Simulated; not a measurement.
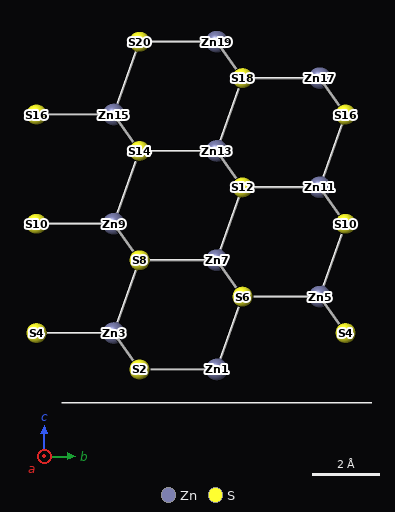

This is the input geometry for a relaxation of a slab of composition ZnS (cut from the F-43m phase). Style: ball-and-stick. Shown: the cell of the calculation, outlined in the plane, without the vacuum (origin shifted), along the a axis.

Case: (2 1 1) slab, atoms relaxed. The slab is the (2 1 1) face of ZnS.

The calculation used DFT PBEsol, scalar-relativistic, plane waves, PAW.

Input file:
```yaml
crystal:
  lattice:
    - [3.7876303072, 0.0, 0.0]
    - [0.0, 9.2777615871, 0.0]
    - [0.0, 0.0, 24.8405521987]
  atoms:
    - { symbol: Zn, position: [0.5, 0.6666666667, 0.3019256553] }
    - { symbol: S, position: [0.5, 0.4166666667, 0.3019256553] }
    - { symbol: Zn, position: [0.0, 0.3333333333, 0.3459421763] }
    - { symbol: S, position: [0.0, 0.0833333333, 0.3459421763] }
    - { symbol: Zn, position: [0.5, 0.0, 0.3899586974] }
    - { symbol: S, position: [0.5, 0.75, 0.3899586974] }
    - { symbol: Zn, position: [0.0, 0.6666666667, 0.4339752184] }
    - { symbol: S, position: [0.0, 0.4166666667, 0.4339752184] }
    - { symbol: Zn, position: [0.5, 0.3333333333, 0.4779917395] }
    - { symbol: S, position: [0.5, 0.0833333333, 0.4779917395] }
    - { symbol: Zn, position: [0.0, 0.0, 0.5220082605] }
    - { symbol: S, position: [0.0, 0.75, 0.5220082605] }
    - { symbol: Zn, position: [0.5, 0.6666666667, 0.5660247816] }
    - { symbol: S, position: [0.5, 0.4166666667, 0.5660247816] }
    - { symbol: Zn, position: [0.0, 0.3333333333, 0.6100413026] }
    - { symbol: S, position: [0.0, 0.0833333333, 0.6100413026] }
    - { symbol: Zn, position: [0.5, 0.0, 0.6540578237] }
    - { symbol: S, position: [0.5, 0.75, 0.6540578237] }
    - { symbol: Zn, position: [0.0, 0.6666666667, 0.6980743447] }
    - { symbol: S, position: [0.0, 0.4166666667, 0.6980743447] }
basis:
  ecutwfc: 420
kpoints:
  mp_grid: { grid: [7, 3, 1] }
hamiltonian:
  xc: pbesol
scf:
  occupations: { method: gaussian, width: 0.05 }
output:
  forces: true
  eigenvalues: true
  write_density: true
  write_potential: true
  elf: true
  volumetric_format: npy
relax:
  adjacent_minimum: "off"
  f_tol: 0.02
  max_steps: 60
efield:
  axis: 3
  dipole_correction: true
  ramp_width: 0.04
```

Run as
```bash
dft run input.yaml --threads 2 --pin off --max-ram 5120MiB --backend cpu --events-out ev --progress --plain --runs-dir out
```

> Predict the outcome.

The energy falls by 2.260 eV per cell of the calculation in 9 geometry steps. Largest force component: 1.9 eV/Å at the start, 0.0076 eV/Å at the end. The largest move relative to the structure's centre is that of Zn1, 1.19 Å at 34° to the normal (+c side). By element the largest moves are Zn 1.19 Å, S 0.28 Å. The lattice vectors keep their values. Some distances before and after: Zn1–S2 2.319 → 2.113 Å, Zn19–S20 2.319 → 2.130 Å, Zn3–S8 2.319 → 2.498 Å, Zn1–S6 2.319 → 2.151 Å. Among the angles between lasting bonds that change: S2–Zn1–S6 109.5° → 174.6°, Zn15–S20–Zn19 109.5° → 86.9°, Zn1–S6–Zn5 109.5° → 129.1°. The run may lie on a higher electronic state than the lowest, so the end point isn't shown to be the ground-state structure. The run took 21 min on 2 threads of Arm Neoverse N1 (shared host), peak memory 1.7 GiB.

After the run, drawn alike:

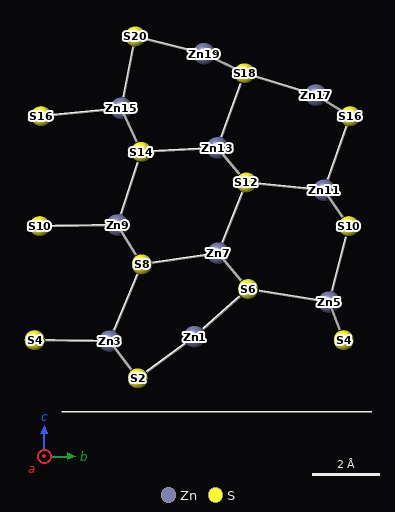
